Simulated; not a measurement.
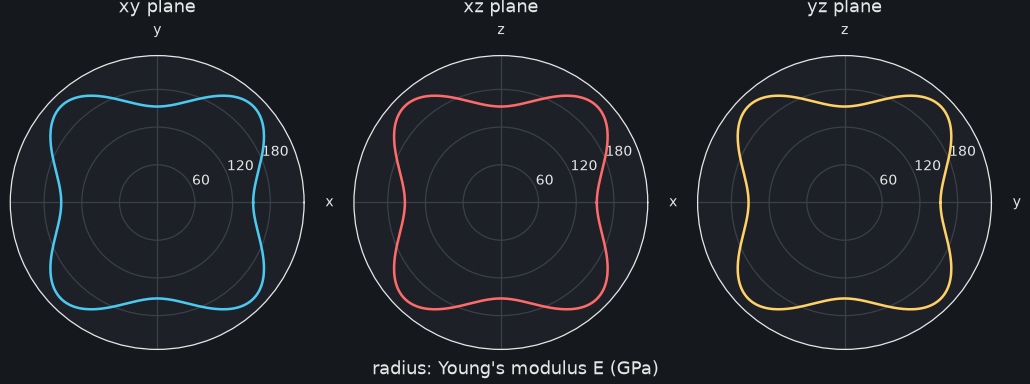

The figure shows the Young's modulus as a function of direction in the xy, xz and yz planes.

Computed with an electronic-structure code: elastic stress-strain coefficients at zero temperature from small strains of the given cell, Voigt order xx yy zz yz xz xy, Cartesian axes of the cell vectors; plane waves with PAW datasets, Γ-centred k mesh. Level: PBEsol, no spin polarisation.

Q: For which of these solids was it computed?
A. C, P6_3/mmc (No. 194), 5.6 Å³/atom, ions relaxed
B. Pt, Fm-3m (No. 225), 15.1 Å³/atom, ions relaxed
C. LiH, Fm-3m (No. 225), 7.9 Å³/atom, ions relaxed

A: B, Pt: E along x, y, z: 153, 153, 153 GPa. The others give: C, E along x, y, z: 1210, 1210, 1330 GPa; LiH, E along x, y, z: 88, 88, 88 GPa.

For Pt, limits of the calculation: metal sensitive to the k mesh.

Cost: 3 timed runs behind this (PBEsol elastic-constant) needed 4.3 to 79 s of wall time each, on one thread of Arm Neoverse V1 or Arm Neoverse V2. The hosts were shared, so the times are rough. The program was a development build.
